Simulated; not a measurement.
**Run report: TlBr, geometry relaxation**

System: TlBr (2 atoms in the cell).
Method: DFT PBE+D3(BJ), scalar-relativistic, plane waves, PAW, no spin polarisation.

The structure derives from an entry of the Crystallography Open Database. It belongs to a series of runs on one base structure; here: relaxed at 8 GPa.

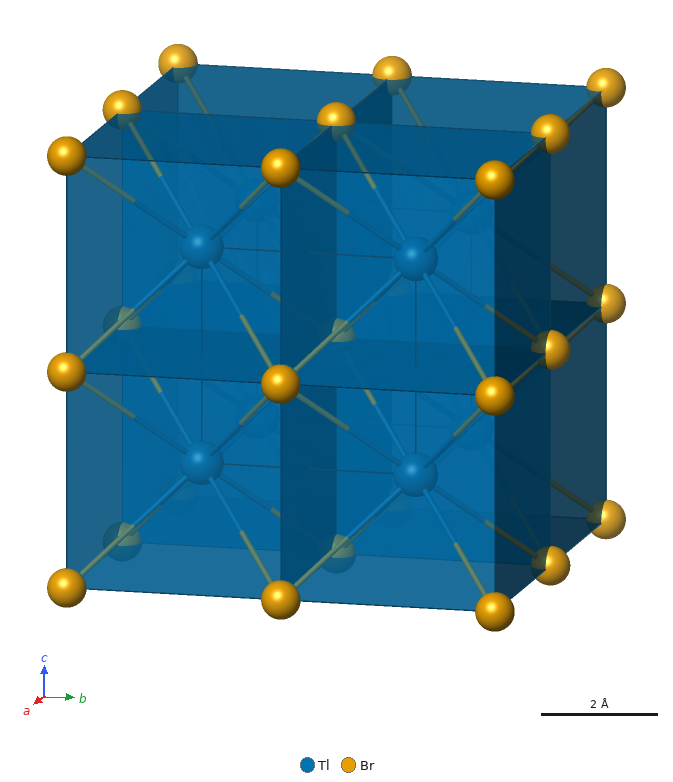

Figure 1. The starting structure (polyhedral view of the cell of the calculation, seen slightly off an axis; polyhedra are completed across the faces of the cell).

## The input
```yaml
crystal:
  lattice:
    - [3.8449364366, 0.0, 0.0]
    - [0.0, 3.8449364366, 0.0]
    - [0.0, 0.0, 3.8449364366]
  atoms:
    - { symbol: Tl, position: [0.0, 0.0, 0.0] }
    - { symbol: Br, position: [0.5, 0.5, 0.5] }
basis:
  ecutwfc: 420
kpoints:
  mp_grid: { grid: [8, 8, 8] }
hamiltonian:
  xc: pbe
  dispersion: d3bj
scf:
  occupations: { method: fixed }
output:
  forces: true
  stress: true
  eigenvalues: true
relax:
  adjacent_minimum: "off"
  f_tol: 0.001
  max_steps: 60
  cell: { stress_tol: 0.02, p_target: 8.0 }
```

Launch command:
```bash
dft run input.yaml --threads 1 --pin off --max-ram 1228MiB --backend cpu --events-out ev --progress --plain --runs-dir out
```

## Log
```
Engine: dft, aarch64-unknown-linux-gnu
Pseudopotentials: kind: paw
Pseudopotential: Tl, paw, valence charge 13, recommended cutoff 420 eV (normal), Tl.paw
Pseudopotential: Br, paw, valence charge 7, recommended cutoff 420 eV (normal), Br.paw
Functional definition: PBE
  parameter kappa = 0.804
  parameter beta = 0.06672455060314922
  exchange = pbe_x(kappa = kappa, mu = beta*pi^2/3)
  correlation = pbe_c(beta = beta)
Crystal: 2 atoms, lattice volume = 56.842 Å³
Basis set: ecut = 420 eV, 1141 PW (Γ), exchange–correlation on 54×54×54 points (8 copies of the dense FFT grid, shifted against one another)
Bands: 14, of which v1, the nominal top of the filled ones, is band 10 counted from 1 (9 counted from 0)
Symmetry: 48 space group operations
Space group: Pm-3m (ITA 221), of the structure as read, at distance tolerance 3.8e-5 Å
k-points: 35 of 512
Non-local potential: Tl, projectors of the file, l = 0: 2, l = 1: 2, l = 2: 2, l = 3: 1
Non-local potential: Br, projectors of the file, l = 0: 2, l = 1: 2, l = 2: 2
PAW form: soft (Blöchl's): semilocal exchange-correlation on the pseudo side does not see the compensation charge
PAW one-centre angular grid: Tl, 590 points (default); XC on 64 Gauss nodes
PAW one-centre angular grid: Br, 110 points (default); XC on 64 Gauss nodes
Initial density: superposition of atomic densities (neutral atoms: chi_scale 0, normalization atom), corrected by the library's trained network
Initial wavefunctions: pseudopotential atomic-orbital guess
Functional: x = pbe(κ = 0.804, μ = 0.2195149727645171), c = pbe(β = 0.06672455060314922)
SCF iter   1: F=—  HF=-14229.492750 eV  |F-HF|=—  |Δ(HF+E_count)|=         —  Δρ=3.66e-4  dr2=6.91e-5  ethr=1.77e-3  ⟨swp⟩=5.0  Hψ=2320  notcnv=0  defer=63
preconditioner: auto → none  [insulator: Δε(μ)=1.546 eV  Ē_g=13.335 eV  n_scr=6 (ndim 8)  ℏωp=22.0 eV  f_vac=0.000  ε∞_Penn≈3.7]
SCF iter   2: F=—  HF=-14229.491700 eV  |F-HF|=—  |Δ(HF+E_count)|=   1.05e-3  Δρ=2.71e-4  dr2=4.43e-5  ethr=3.45e-7  ⟨swp⟩=3.1  Hψ=1504  notcnv=0  defer=65
SCF iter   3: F=—  HF=-14229.491717 eV  |F-HF|=—  |Δ(HF+E_count)|=   1.73e-5  Δρ=1.22e-4  dr2=4.92e-6  ethr=2.22e-7  ⟨swp⟩=2.0  Hψ=840  notcnv=0  defer=65
SCF iter   4: F=—  HF=-14229.491721 eV  |F-HF|=—  |Δ(HF+E_count)|=   3.18e-6  Δρ=4.43e-5  dr2=8.77e-7  ethr=2.46e-8  ⟨swp⟩=2.0  Hψ=840  notcnv=0  defer=65
iter 5 did not close the SCF: its close was put off for the readings that it lacked (scf_convergence_deferred on its scf_iter line)
SCF iter   5: F=-14229.491722 eV  HF=-14229.491721 eV  |F-HF|=9.44e-8  |Δ(HF+E_count)|=   8.09e-7  Δρ=1.52e-5  dr2=7.14e-8  ethr=4.39e-9  ⟨swp⟩=2.0  Hψ=840  notcnv=0  defer=65
SCF iter   6: F=-14229.491722 eV  HF=-14229.491722 eV  |F-HF|=2.02e-8  |Δ(HF+E_count)|=   1.25e-7  Δρ=9.16e-6  dr2=4.99e-8  ethr=3.57e-10  ⟨swp⟩=7.7  Hψ=2866  notcnv=0
SCF 1 converged in 6 iterations: F = -14229.491722 eV  dr2 = 4.99e-8
  greatest PAW one-centre occupation: 0.966 electrons in one spin orbital (limit 2), on the Tl atom at site 0 (counted from 0), in its partial waves of l = 2
relax step   1: F+E_penalty+E_count = -14229.49172158 eV  Δ(F+E_penalty+E_count) = +0.000e0 eV  max|allowed force component| = 4.520e-30 eV/Å  Δτ_max = 0.0000 Å  P = +3.003 GPa  Ω = 56.842 Å³  (6 SCF iters, dr2 threshold 1.00e-7 eV, accepted)
Crystal: 2 atoms, lattice volume = 50.340 Å³
Basis set: ecut = 420 eV, 1021 PW (Γ), exchange–correlation on 54×54×54 points (8 copies of the dense FFT grid, shifted against one another)
Initial density: handed on by an earlier stage of this run
Initial wavefunctions: those handed on with the density
iter 1 solved again at ethr=7.24e-5 eV; its pass at ethr=3.10e-3 eV (dr2=1.45e-2 eV) is discarded
SCF iter   1: F=—  HF=-14229.265737 eV  |F-HF|=—  |Δ(HF+E_count)|=         —  Δρ=3.27e-3  dr2=1.44e-2  ethr=7.24e-5  ⟨swp⟩=1.3  Hψ=3279  notcnv=0  defer=59
preconditioner: auto → none  [insulator: Δε(μ)=0.877 eV  Ē_g=13.769 eV  n_scr=6 (ndim 8)  ℏωp=23.4 eV  f_vac=0.000  ε∞_Penn≈3.9]
SCF iter   2: F=—  HF=-14229.260531 eV  |F-HF|=—  |Δ(HF+E_count)|=   5.21e-3  Δρ=1.84e-3  dr2=1.35e-3  ethr=7.22e-5  ⟨swp⟩=3.1  Hψ=897  notcnv=0  defer=67
SCF iter   3: F=—  HF=-14229.260192 eV  |F-HF|=—  |Δ(HF+E_count)|=   3.38e-4  Δρ=6.37e-4  dr2=1.95e-4  ethr=6.77e-6  ⟨swp⟩=2.6  Hψ=955  notcnv=0  defer=66
SCF iter   4: F=—  HF=-14229.260175 eV  |F-HF|=—  |Δ(HF+E_count)|=   1.75e-5  Δρ=1.63e-4  dr2=1.03e-5  ethr=9.77e-7  ⟨swp⟩=2.1  Hψ=782  notcnv=0  defer=34
SCF iter   5: F=—  HF=-14229.260175 eV  |F-HF|=—  |Δ(HF+E_count)|=   4.97e-8  Δρ=2.41e-5  dr2=2.43e-7  ethr=5.15e-8  ⟨swp⟩=2.2  Hψ=847  notcnv=0  defer=52
SCF iter   6: F=-14229.260175 eV  HF=-14229.260175 eV  |F-HF|=7.35e-10  |Δ(HF+E_count)|=   1.83e-7  Δρ=2.04e-6  dr2=2.21e-9  ethr=1.00e-9  ⟨swp⟩=8.2  Hψ=2950  notcnv=0
SCF 2 converged in 6 iterations: F = -14229.260175 eV  dr2 = 2.21e-9
relax step   2: F+E_penalty+E_count = -14229.26017476 eV  Δ(F+E_penalty+E_count) = +2.315e-1 eV  max|allowed force component| = 1.091e-29 eV/Å  Δτ_max = 0.0000 Å  P = +9.135 GPa  Ω = 50.340 Å³  energy of the carried Pulay correction = +1.266e-3 eV  (6 SCF iters, dr2 threshold 2.00e-7 eV, accepted)
Crystal: 2 atoms, lattice volume = 51.429 Å³
iter 1 solved again at ethr=2.13e-6 eV; its pass at ethr=3.10e-3 eV (dr2=4.26e-4 eV) is discarded
SCF iter   1: F=—  HF=-14229.317559 eV  |F-HF|=—  |Δ(HF+E_count)|=         —  Δρ=5.58e-4  dr2=4.28e-4  ethr=2.13e-6  ⟨swp⟩=2.1  Hψ=3121  notcnv=0  defer=63
preconditioner: auto → none  [insulator: Δε(μ)=1.077 eV  Ē_g=13.654 eV  n_scr=6 (ndim 8)  ℏωp=23.2 eV  f_vac=0.000  ε∞_Penn≈3.9]
SCF iter   2: F=—  HF=-14229.317410 eV  |F-HF|=—  |Δ(HF+E_count)|=   1.49e-4  Δρ=3.26e-4  dr2=4.44e-5  ethr=2.13e-6  ⟨swp⟩=2.8  Hψ=885  notcnv=0  defer=66
SCF iter   3: F=—  HF=-14229.317425 eV  |F-HF|=—  |Δ(HF+E_count)|=   1.56e-5  Δρ=1.12e-4  dr2=6.51e-6  ethr=2.22e-7  ⟨swp⟩=2.3  Hψ=830  notcnv=0  defer=13
SCF iter   4: F=—  HF=-14229.317425 eV  |F-HF|=—  |Δ(HF+E_count)|=   5.95e-7  Δρ=3.78e-5  dr2=6.41e-7  ethr=3.25e-8  ⟨swp⟩=2.0  Hψ=789  notcnv=0  defer=18
SCF iter   5: F=-14229.317425 eV  HF=-14229.317425 eV  |F-HF|=9.84e-10  |Δ(HF+E_count)|=   9.25e-9  Δρ=5.84e-6  dr2=1.90e-8  ethr=1.00e-9  ⟨swp⟩=8.0  Hψ=2943  notcnv=0
SCF 3 converged in 5 iterations: F = -14229.317425 eV  dr2 = 1.90e-8
relax step   3: F+E_penalty+E_count = -14229.31742479 eV  Δ(F+E_penalty+E_count) = -5.725e-2 eV  max|allowed force component| = 7.889e-31 eV/Å  Δτ_max = 0.0000 Å  P = +7.809 GPa  Ω = 51.429 Å³  energy of the carried Pulay correction = +1.035e-3 eV  (5 SCF iters, dr2 threshold 2.00e-7 eV, accepted)
Crystal: 2 atoms, lattice volume = 51.269 Å³
iter 1 solved again at ethr=5.20e-8 eV; its pass at ethr=3.10e-3 eV (dr2=1.04e-5 eV) is discarded
SCF iter   1: F=—  HF=-14229.309559 eV  |F-HF|=—  |Δ(HF+E_count)|=         —  Δρ=7.95e-5  dr2=8.81e-6  ethr=5.20e-8  ⟨swp⟩=3.0  Hψ=2811  notcnv=0  defer=36
preconditioner: auto → none  [insulator: Δε(μ)=1.047 eV  Ē_g=13.671 eV  n_scr=6 (ndim 8)  ℏωp=23.2 eV  f_vac=0.000  ε∞_Penn≈3.9]
SCF iter   2: F=—  HF=-14229.309578 eV  |F-HF|=—  |Δ(HF+E_count)|=   1.85e-5  Δρ=4.57e-5  dr2=8.60e-7  ethr=4.41e-8  ⟨swp⟩=2.9  Hψ=836  notcnv=0  defer=36
SCF iter   3: F=—  HF=-14229.309578 eV  |F-HF|=—  |Δ(HF+E_count)|=   2.16e-7  Δρ=1.56e-5  dr2=1.23e-7  ethr=4.57e-10  ⟨swp⟩=8.0  Hψ=2976  notcnv=0
SCF iter   4: F=-14229.309578 eV  HF=-14229.309578 eV  |F-HF|=4.47e-10  |Δ(HF+E_count)|=   2.16e-8  Δρ=3.84e-6  dr2=6.17e-9  ethr=4.57e-10  ⟨swp⟩=4.2  Hψ=1780  notcnv=0
SCF 4 converged in 4 iterations: F = -14229.309578 eV  dr2 = 6.17e-9
relax step   4: F+E_penalty+E_count = -14229.30957773 eV  Δ(F+E_penalty+E_count) = +7.847e-3 eV  max|allowed force component| = 1.496e-30 eV/Å  Δτ_max = 0.0000 Å  P = +7.994 GPa  Ω = 51.269 Å³  energy of the carried Pulay correction = +1.069e-3 eV  (4 SCF iters, dr2 threshold 9.14e-8 eV, accepted)
Basis set: ecut = 420 eV, 1021 PW (Γ), exchange–correlation on 50×50×50 points (8 copies of the dense FFT grid, shifted against one another)
Initial wavefunctions: pseudopotential atomic-orbital guess (no wavefunctions were taken with the density)
iter 1 solved again at ethr=1.06e-7 eV; its pass at ethr=3.10e-3 eV (dr2=2.12e-5 eV) is discarded
SCF iter   1: F=—  HF=-14229.308542 eV  |F-HF|=—  |Δ(HF+E_count)|=         —  Δρ=1.35e-4  dr2=1.55e-6  ethr=1.06e-7  ⟨swp⟩=4.3  Hψ=4092  notcnv=0  defer=66
preconditioner: auto → none  [insulator: Δε(μ)=1.048 eV  Ē_g=13.670 eV  n_scr=6 (ndim 8)  ℏωp=23.2 eV  f_vac=0.000  ε∞_Penn≈3.9]
SCF iter   2: F=—  HF=-14229.308538 eV  |F-HF|=—  |Δ(HF+E_count)|=   4.09e-6  Δρ=6.52e-5  dr2=2.93e-7  ethr=7.74e-9  ⟨swp⟩=2.0  Hψ=686  notcnv=0  defer=61
SCF iter   3: F=—  HF=-14229.308538 eV  |F-HF|=—  |Δ(HF+E_count)|=   7.69e-7  Δρ=1.52e-5  dr2=1.90e-8  ethr=1.47e-9  ⟨swp⟩=2.6  Hψ=796  notcnv=0  defer=61
SCF iter   4: F=—  HF=-14229.308538 eV  |F-HF|=—  |Δ(HF+E_count)|=   5.33e-8  Δρ=2.15e-6  dr2=2.25e-9  ethr=9.50e-11  ⟨swp⟩=2.0  Hψ=807  notcnv=0  defer=61
SCF iter   5: F=—  HF=-14229.308538 eV  |F-HF|=—  |Δ(HF+E_count)|=  7.28e-12  Δρ=8.13e-7  dr2=8.99e-11  ethr=1.12e-11  ⟨swp⟩=2.1  Hψ=829  notcnv=0  defer=61
SCF iter   6: F=-14229.308538 eV  HF=-14229.308538 eV  |F-HF|=3.64e-12  |Δ(HF+E_count)|=  1.93e-10  Δρ=5.99e-8  dr2=5.12e-13  ethr=1.00e-12  ⟨swp⟩=8.7  Hψ=3445  notcnv=0
SCF 5 converged in 6 iterations: F = -14229.308538 eV  dr2 = 5.12e-13
relax step   5: F+E_penalty+E_count = -14229.30853847 eV  Δ(F+E_penalty+E_count) = +1.039e-3 eV  max|allowed force component| = 1.142e-30 eV/Å  Δτ_max = 0.0000 Å  P = +7.990 GPa  Ω = 51.269 Å³  stress off target by 1.04e-2 GPa  SCF on the basis re-selected at this cell (its energy is not comparable with the rows above)  (6 SCF iters)
```

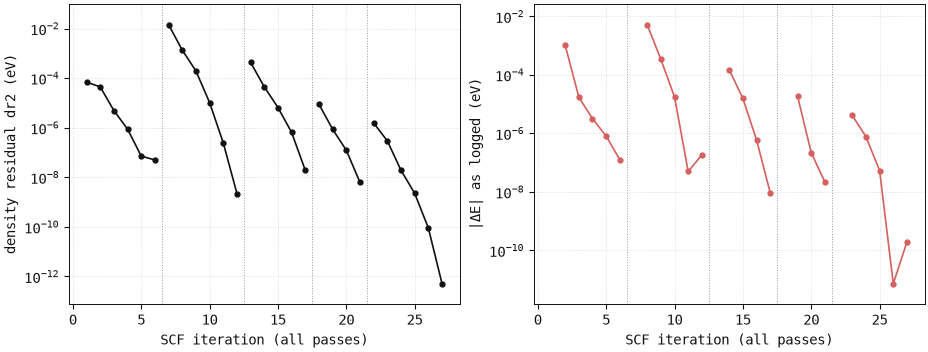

Figure 2. Convergence of the self-consistent field: density residual dr2 and size of the energy change against the SCF iteration. The dotted lines part the SCF passes of the relaxation: geometry steps, rejected trials and re-solves on a re-selected basis. The 5 passes take 4 to 6 iterations each, 27 in all.

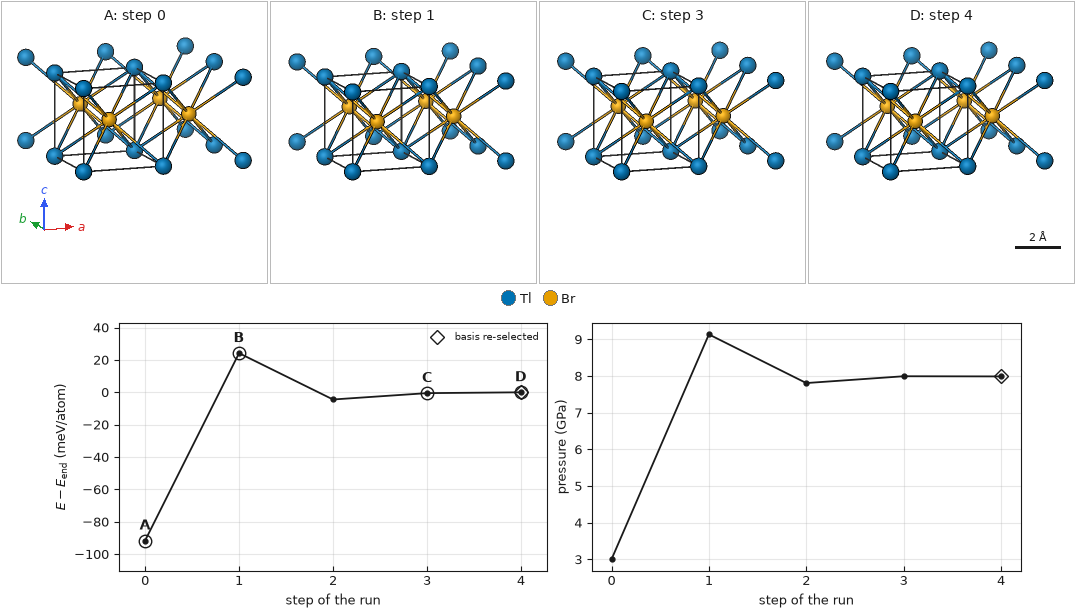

Figure 3. Frames of the relaxation (ball-and-stick view of the cell of the calculation, repeated 2 × 2 × 1, seen slightly off an axis) above the curves, on which the letters mark them (the first geometry is step 0 here and step 1 in the log).

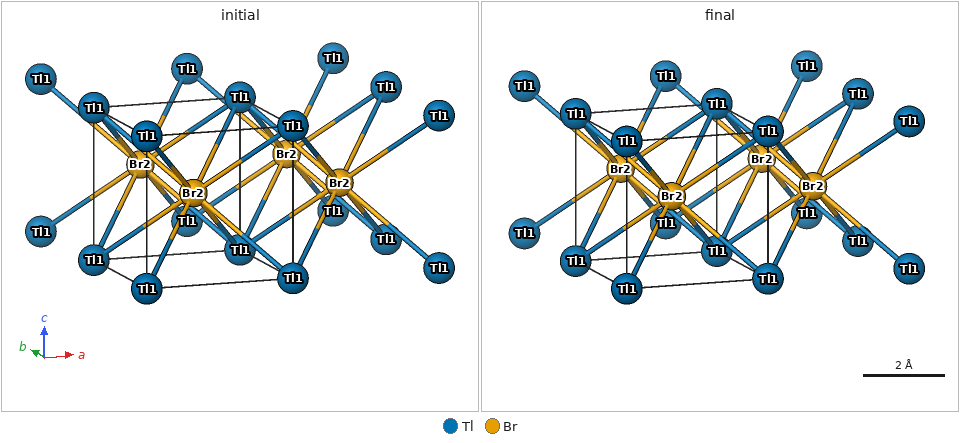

Figure 4. Before (left) and after (right) the relaxation, at one scale (ball-and-stick view of the cell of the calculation, repeated 2 × 2 × 1, seen slightly off an axis). The energy rises by 91.1 meV per atom in 3 geometry steps. With the target pressure of 8 GPa, the enthalpy E + pV changes by −48.1 meV per atom. All forces vanish by symmetry, so only the cell relaxes. Pressure: 3.00 GPa at the start and 7.99 GPa at the end. The atoms keep their places relative to the cell (all moves are under 0.005 Å). Cell: a = b = c 3.845 → 3.715 Å (−3.4 %). Volume −9.8 %. Among the contacts that change: Tl1–Br2 3.330 → 3.217 Å. The space group stays Pm-3m (No. 221). A last SCF at the same geometry on a re-selected plane-wave basis shifts the energy by +0.5 meV per atom. (Atoms are counted from 1 in the order of the input.)

```
basis re-selected at this cell: Δ(F+E_penalty+E_count) = +1.039e-3 eV, ΔP = -0.005 GPa vs the last step (what re-selecting the basis moved, of the pressure what is left beyond the Pulay correction that the steps carried, after the strain that the cell walked since its last selection, with what the two solves' SCF thresholds leave and, on support functions, any second-order correction that the steps lacked; it is no measure of the basis error at this ecutwfc). The dense FFT grid was sized anew with the basis: this SCF ran on 25×25×25 points, the steps before it on 27×27×27, so part of this shift can come from that change (see relax.cell in the input reference). This SCF's stress stands 1.04e-2 GPa from its target on what of the cell is left free (relax.cell.stress_tol is 2.00e-2 GPa) and its largest allowed force component is 1.14e-30 eV/Å (relax.f_tol is 1.00e-3 eV/Å): within both
SCF converged after 6 iterations
Free energy (F): -14229.308538 eV
Harris-Foulkes:  -14229.308538 eV  (|F-HF|=3.64e-12)
Internal energy: -14229.308538 eV  (E = F + TS)
E sigma→0 (E₀):  -14229.308538 eV
Fermi energy:    8.386382 eV
--- Per-component energies (eV) ---
  E_band       = 6.283106
  E_kinetic    = 468.649618
  E_local      = -1074.507226  (includes V_loc(G=0)·N_el)
  E_nonlocal   = 388.659804
  E_hartree    = 376.308232
  E_xc         = -497.564890
  E_vxc        = -248.473601  (∫ρ·V_xc dr)
  E_paw        = -12408.557192  (= ΣΔE_a)
  E_vpaw       = -280.661997  (= ΣTr[D̂ρ^β])
  E_aug_tail   = 0.000031  (compensation charges beyond the density's cutoff)
  E_ewald      = -1481.627158
  E_disp       = -0.669758  (pairwise vdW)
  E_smearing   = -0.000000  (= −TS)
  E_closure    = 0.000000  (closes the sum)
  Σ components = -14229.308538   (vs F -14229.308538, Δ=0.00e0)
--- Forces (eV/Å), atoms counted from 1 ---
  atom   1  Tl     0.00000000    -0.00000000    -0.00000000
  atom   2  Br    -0.00000000    -0.00000000    -0.00000000
  max |Σ_I F_I| component: 2.45e-30 eV/Å
--- Stress (GPa, compression-positive) ---
        7.989609       0.000000      -0.000000
        0.000000       7.989609       0.000000
        0.000000       0.000000       7.989609
  P = ⅓ Tr σ = 7.9896 GPa (79.896 kbar)
--- Band table (eV; the first three rows and the last of 35) ---
  k-point 0: bands = ["-6.8842", "-2.4162", "-2.4162", "-2.0956", "-2.0956", "-2.0956", "3.1160", "5.9777", "5.9777", "5.9777", "14.6282", "14.6282", "16.2840", "16.2840"]
  k-point 1: bands = ["-6.8234", "-2.4126", "-2.3829", "-2.1152", "-2.1152", "-2.0940", "2.7778", "6.0803", "6.0803", "6.2166", "14.1647", "14.7094", "15.8907", "15.8907"]
  k-point 2: bands = ["-6.6683", "-2.4039", "-2.3074", "-2.1618", "-2.1618", "-2.0899", "2.0877", "6.3435", "6.3435", "6.8008", "12.4781", "14.9357", "15.0094", "15.0094"]
  k-point 34: bands = ["-5.8687", "-2.4013", "-2.4013", "-2.4013", "-1.9789", "-1.9789", "5.2780", "5.2780", "5.2780", "5.5646", "9.4348", "9.4348", "9.4348", "22.4261"]
--- Relaxed structure (4 steps of the walk, 4 accepted, 1 SCFs on fresh bases) ---
  F+E_penalty+E_count = -14229.30853847 eV   max|allowed force component| = 1.142e-30 eV/Å   (the final SCF, on the basis selected at the relaxed cell)
  cell:  # Å, volume = 51.2687 Å³
    - [3.7149315710664217, 3.916057553587379e-33, 7.703719777548943e-34]
    - [3.916057553587379e-33, 3.7149315710664217, -2.5679065925163143e-34]
    - [1.0271626370065257e-33, -2.5679065925163143e-34, 3.7149315710664217]
  atoms:
    - { symbol: Tl, position: [1.669667779207205e-35, -9.391881258028426e-36, 3.130627086024898e-36] }
    - { symbol: Br, position: [0.5, 0.5, 0.5] }
```

## Trajectory as extended XYZ (Å, eV, eV/Å), 5 frames, from step=1 to step=5
```
2
Lattice="3.8449 0.0000 0.0000 0.0000 3.8449 0.0000 0.0000 0.0000 3.8449" Properties=species:S:1:pos:R:3:forces:R:3 step=1 energy=-14229.49172 pressure_GPa=3.00
Tl    0.0000    0.0000    0.0000    0.0000   0.0000   0.0000
Br    1.9225    1.9225    1.9225    0.0000   0.0000   0.0000
2
Lattice="3.6924 0.0000 0.0000 0.0000 3.6924 0.0000 0.0000 0.0000 3.6924" Properties=species:S:1:pos:R:3:forces:R:3 step=2 energy=-14229.26017 pressure_GPa=9.14
Tl    0.0000    0.0000    0.0000    0.0000   0.0000   0.0000
Br    1.8462    1.8462    1.8462    0.0000   0.0000   0.0000
2
Lattice="3.7188 0.0000 0.0000 0.0000 3.7188 0.0000 0.0000 0.0000 3.7188" Properties=species:S:1:pos:R:3:forces:R:3 step=3 energy=-14229.31742 pressure_GPa=7.81
Tl    0.0000    0.0000    0.0000    0.0000   0.0000   0.0000
Br    1.8594    1.8594    1.8594    0.0000   0.0000   0.0000
2
Lattice="3.7149 0.0000 0.0000 0.0000 3.7149 0.0000 0.0000 0.0000 3.7149" Properties=species:S:1:pos:R:3:forces:R:3 step=4 energy=-14229.30958 pressure_GPa=7.99
Tl    0.0000    0.0000    0.0000    0.0000   0.0000   0.0000
Br    1.8575    1.8575    1.8575    0.0000   0.0000   0.0000
2
Lattice="3.7149 0.0000 0.0000 0.0000 3.7149 0.0000 0.0000 0.0000 3.7149" Properties=species:S:1:pos:R:3:forces:R:3 step=5 energy=-14229.30854 pressure_GPa=7.99
Tl    0.0000    0.0000    0.0000    0.0000   0.0000   0.0000
Br    1.8575    1.8575    1.8575    0.0000   0.0000   0.0000
```

## Key numbers

| quantity | value |
| --- | --- |
| outcome | converged |
| space group (tolerance 0.01 Å) | Pm-3m (221) |
| electrons treated | 20 |
| free energy | −14229.3085 eV |
| Fermi energy | 8.386 eV |
| gap on the k-point mesh | 1.05 eV |
| pressure | 7.99 GPa |
| final volume | 51.27 Å³ |
| largest force (length of the vector) at the end | under 0.001 eV/Å |
| final cell | a = 3.715 Å, b = 3.715 Å, c = 3.715 Å, α = 90.00°, β = 90.00°, γ = 90.00° |
| hardware | 1 thread of Arm Neoverse N1, 54 GiB of memory available, shared host |
| wall time | 17 s |
| peak memory | 0.38 GiB |

Spin–orbit coupling is left out, which matters for Tl. The cell was relaxed to the target pressure of the input; what is minimised is then the enthalpy E + pV.
